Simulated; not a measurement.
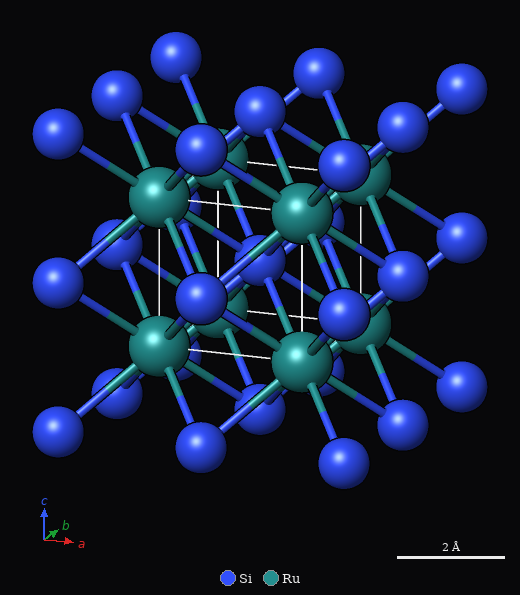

Reference structure: a symmetric starting cell of SiRu. The picture is a ball-and-stick view of the cell of the calculation, seen from a free direction.

The calculation used DFT PBE, scalar-relativistic, plane waves, PAW. (plane-wave cutoff 420 eV; k-point mesh 14 × 14 × 14; occupations gaussian; smearing width 0.1 eV; no spin polarisation)

Now this is done to it. All lengths are scaled by −2.7 % (volume −7.8 %), the atoms keeping their fractional coordinates. No relaxation follows. The starting cell wasn't computed here and needn't be at equilibrium, so pressure and forces aren't due to the change alone.

Input
```yaml
crystal:
  lattice:
    - [2.8382343961, 0.0, 0.0]
    - [0.0, 2.8382343961, 0.0]
    - [0.0, 0.0, 2.8382343961]
  atoms:
    - { symbol: Si, position: [0.5, 0.5, 0.5] }
    - { symbol: Ru, position: [0.0, 0.0, 0.0] }
basis:
  ecutwfc: 420
kpoints:
  mp_grid: { grid: [14, 14, 14] }
hamiltonian:
  xc: pbe
scf:
  occupations: { method: gaussian, width: 0.1 }
output:
  forces: true
  stress: true
  eigenvalues: true
```

Run as
```bash
dft run input.yaml --threads 1 --pin off --max-ram 1331MiB --backend cpu --events-out ev --progress --plain --runs-dir out
```

Q: What does the calculation give for the changed structure?

A: The pressure is 32.7 GPa (not all of it need come from the change, since the unchanged cell can be under pressure at this level too). All forces vanish by symmetry. Near-neighbour distances before and after: Ru–Si 2.525 → 2.458 Å. The space group stays Pm-3m (No. 221).

The changed structure in the same view:

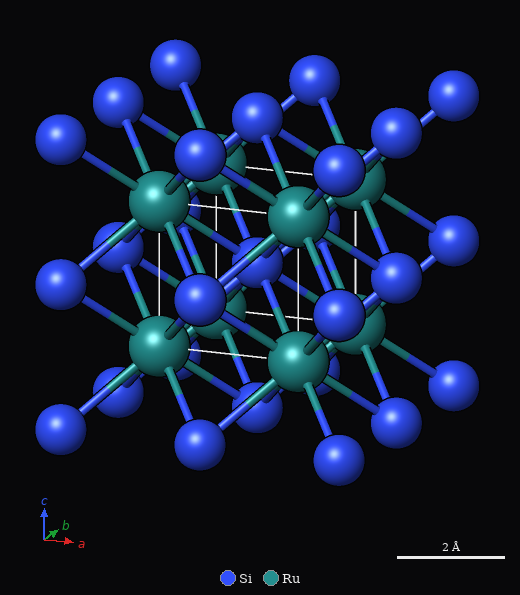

Run time: the PBE single point behind this (2 atoms in its input) took 2.3 s of wall time on one thread (processor not recorded). The program was a development build.
